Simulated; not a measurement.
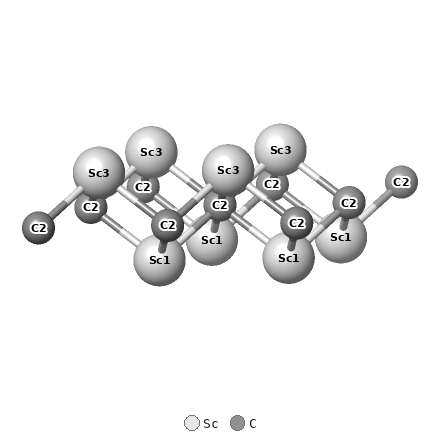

The system is a two-dimensional sheet of Sc₂C (3 atoms in the cell); the picture shows the reference structure. The lattice constant and the thickness of a sheet are varied, nothing relaxed. First axis: lattice constant a of the sheet (both vectors scaled alike). Second axis: thickness: height of Sc3 above Sc1, all heights scaled alike. The scan uses a 7 × 7 grid. Points are written as (first, second). Energies are in meV/atom, from the lowest grid point. Theory: DFT PBE+D3(BJ), scalar-relativistic, plane waves, PAW. Settings: cutoff 420 eV, k-mesh 15×15×1, gaussian smearing 0.1 eV, no spin polarisation.

Its coordinates:

```xyz
3
Lattice="3.2840 0.0000 0.0000 -1.6420 2.8440 0.0000 0.0000 0.0000 30.9232" Properties=species:S:1:pos:R:3 pbc="T T T"
Sc    0.0000    1.8960   14.2426
C     0.0000    0.0000   15.4616
Sc    1.6420    0.9480   16.6806
```

Range: lattice constant a of the sheet (both vectors scaled alike) from 3.153 to 3.416 Å; thickness: height of Sc3 above Sc1, all heights scaled alike from 2.311 to 2.565 Å.

Q: What will the energy surface look like?

A: The lowest grid point is at (3.284 Å, 2.438 Å). It is the only kind of minimum in the scanned range. The highest grid point, (3.153 Å, 2.311 Å), lies 107 meV/atom above the lowest. Round the minimum the valley is somewhat tilted: raising the first coordinate shifts the best value of the second coordinate downwards (coupling k₁₂/√(k₁₁k₂₂) about 0.5).

| second ↓, first → | 3.153 | 3.197 | 3.240 | 3.284 | 3.328 | 3.372 | 3.416 |
| --- | --- | --- | --- | --- | --- | --- | --- |
| 2.565 | 43 | 24 | 17 | 20 | 33 | 54 | 84 |
| 2.522 | 39 | 18 | 8 | 9 | 19 | 39 | 67 |
| 2.480 | 42 | 17 | 4 | 2 | 10 | 27 | 53 |
| 2.438 | 49 | 21 | 5 | 0 | 5 | 19 | 42 |
| 2.396 | 63 | 31 | 11 | 2 | 4 | 15 | 35 |
| 2.353 | 82 | 46 | 22 | 9 | 7 | 14 | 31 |
| 2.311 | 107 | 65 | 37 | 20 | 13 | 17 | 29 |

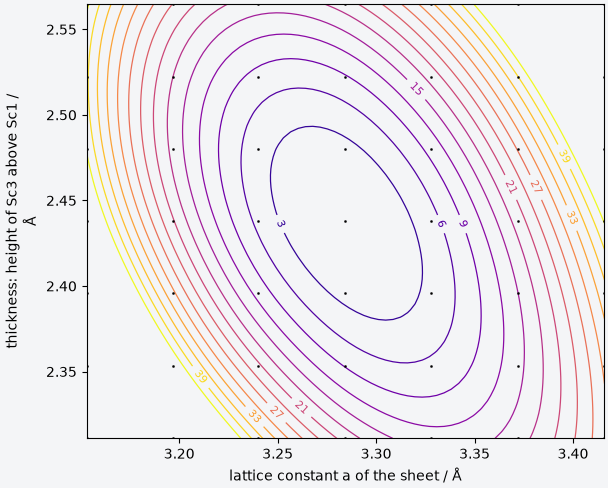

In the figure: contour lines labelled in meV/atom (none above 42), dots at the grid points. Between grid points the surface is interpolated.

Each point was launched as `dft run input.yaml --threads 1 --pin off --max-ram 3072MiB --backend cpu --events-out ev --progress --plain --runs-dir out`. The whole map (49 points run) took 2.7 min on 1 thread of AMD EPYC 9R45 96-Core Processor (Zen 5) (shared host).
